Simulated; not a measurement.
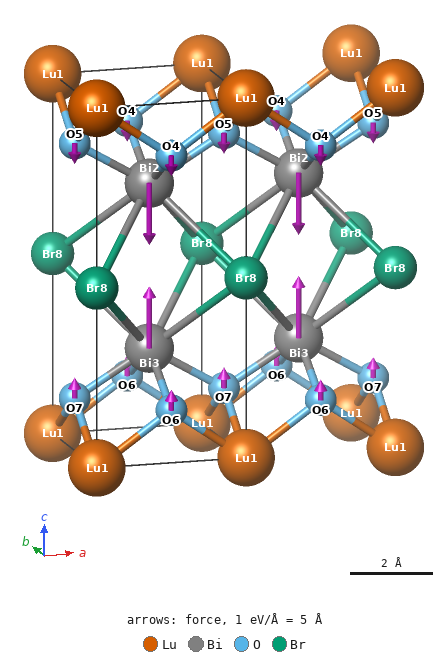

Starting geometry of a crystal of LuBi₂BrO₄ (set up in P4/mmm) with the computed forces as purple arrows. The picture is a ball-and-stick view of the cell of the calculation, repeated 2 × 1 × 1 with one cell outlined, seen slightly off an axis.

The start goes back to a measured structure.

The calculation used DFT, PAW plane waves, PBE. Settings: plane-wave cutoff 420 eV; k-point mesh 8 × 8 × 4; occupations fermi dirac; smearing width 0.1 eV; no spin polarisation; cell and atoms relaxed; at most 80 steps.

**Is this structure relaxed? If not, where do the atoms go?**

It isn't relaxed: the largest force vector, on Bi atoms, is 0.31 eV/Å. The atoms end up moving mostly along the starting forces (cosine between the two patterns 0.98). After 5 accepted moves (7 points after the start) the energy has risen by 140 meV per atom. With the target pressure of 20 GPa, the enthalpy E + pV changes by −117 meV per atom. Largest force component: 0.31 eV/Å at the start, 0.006 eV/Å at the end. The pressure goes from 6.02 to 20.00 GPa. The SCF was repeated twice at an unchanged geometry on a basis and grid sized afresh for the cell, which shifted the energy by 2.8 meV per atom at most. The largest moves relative to the cell, 0.18 Å, are those of Bi2 and Bi3. Bi2 goes along −c. Largest moves by element: Bi 0.18 Å, O 0.09 Å. Br and Lu stay in place. The drawn cell changes as follows: a = b 3.822 → 3.743 Å (−2.1 %), c 9.075 → 8.290 Å (−8.6 %); the volume changes by −12.4 %. Among the contacts that change: Bi2–Br8 3.411 → 3.156 Å, Lu1–O4 2.325 → 2.279 Å, Bi2–O4 2.221 → 2.183 Å. The space group stays P4/mmm (No. 123).

Time and hardware: the run behind this (8 atoms in its input) took 2.7 min of wall time on 2 threads of Arm Neoverse V1, with a peak memory of 0.61 GiB. Command: `dft run input.yaml --threads 2 --pin off --max-ram 2560MiB --backend cpu --events-out ev --progress --plain --runs-dir out`. The host was shared, so the time is rough. The program was a development build.
